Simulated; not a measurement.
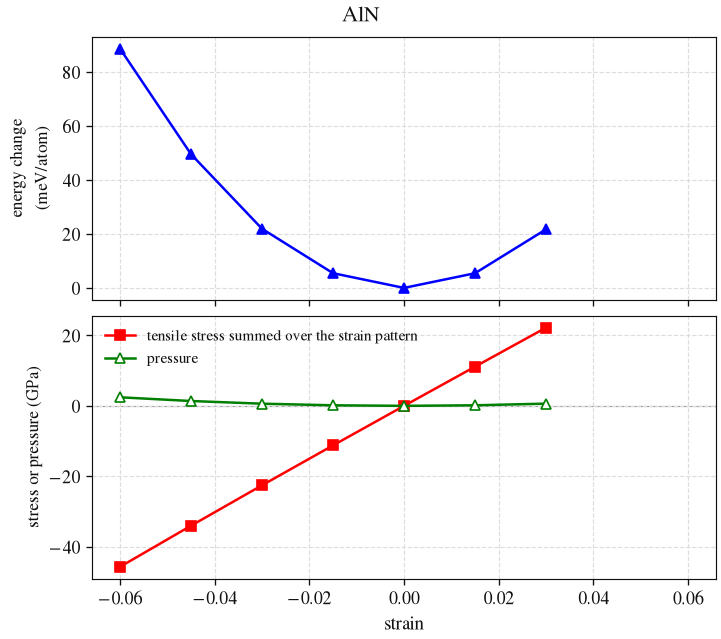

Plotted: energy change, tensile stress summed over the strain pattern and pressure against strain for AlN, space group P6_3mc (No. 186).

Structure:
```
CELL_PARAMETERS angstrom
3.10667 0.00000 0.00000
-1.55333 2.69045 0.00000
0.00000 0.00000 4.97840
ATOMIC_POSITIONS crystal
Al 0.33333 0.66667 0.00169
Al 0.66667 0.33333 0.50169
N 0.33333 0.66667 0.38331
N 0.66667 0.33333 0.88331
```

Computed with an electronic-structure code: homogeneous strain of a crystal along one Voigt pattern with engineering shear, fractional coordinates fixed, by plane-wave density functional theory with PAW datasets, free energies less that of the undisturbed cell, pressure positive in compression; scalar-relativistic. Level: r2SCAN, no spin polarisation.

- wave cutoff: 500 eV
- k mesh: 12×12×6
- occupations: Gaussian
- smearing width: 0.05 eV
- k shift: (0, 0, 0) (mesh steps)
- start: relaxed
- strain pattern: (1, -1, 0, 0, 0, 0) (xx yy zz yz xz xy with engineering shear)

The points at strain 0.0450, 0.0525 and 0.0600 are left out of the plot. What values does the calculation give there?

```tsv
strain	energy change (meV/atom)	tensile stress summed over the strain pattern (GPa)	pressure (GPa)
0.0450	48.83	33.3	1.447
0.0525	66.50	38.8	1.976
0.0600	86.92	44.3	2.592
```

Timing: 10 of the runs behind this (r2SCAN single point; inputs of 4 atoms) took 6.3 to 22 s of wall time each (median 16 s), on 1 to 2 threads of Arm Neoverse V2 or Intel Xeon Platinum 8375C (Ice Lake). Launch command of the longest: `dft run input.yaml --threads 1 --pin off --max-ram 2560MiB --backend cpu --events-out ev --progress --plain --runs-dir out`. The hosts were shared with other jobs. The program was a development build.
